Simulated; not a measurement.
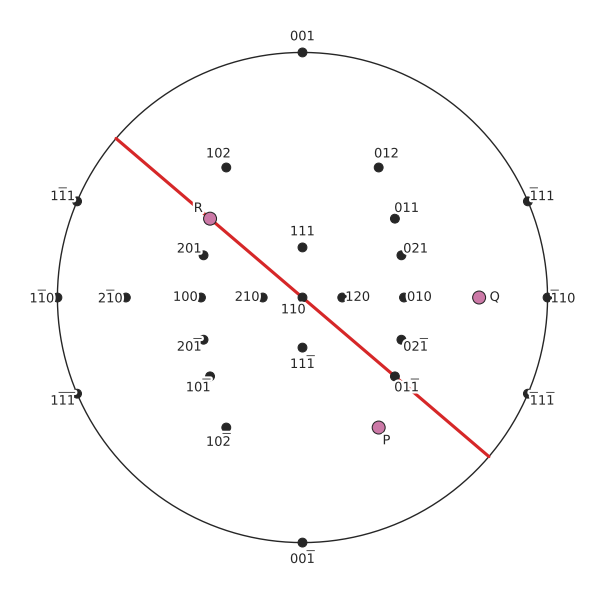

For BaBrF, coordinates from a relaxation with DFT PBEsol, scalar-relativistic, plane waves, PAW: stereographic projection of plane normals (upper hemisphere) centred on (1 1 0). Symmetry computed with spglib at a tolerance of 0.002 Å; standard conventional cell.

a = 4.457 Å, b = 4.457 Å, c = 7.389 Å, α = 90.00°, β = 90.00°, γ = 90.00°.

Question: Index the poles marked P, Q, R.

Answer: P is (0 1 −2), 63.2° from the centre; Q is (−1 2 0), 71.6° from the centre; R is (1 0 1), 52.7° from the centre.

Question: Which zone does the coloured great circle trace?

Answer: The zone [1 −1 −1]: its poles satisfy h − k − l = 0.

Question: What is the angle between the normals of (0 1 −2) and (−1 2 0), and what are their d_hkl = 1/|g|?

Answer: 55.2°; d = 2.844 Å and 1.993 Å.

Timing: a run of the PBEsol cell relaxation behind this (6 atoms in its input) took 18 s (wall time) on 4 threads of Arm Neoverse V2, with a peak memory of 0.51 GiB. The host was shared with other jobs. The program was a development build.
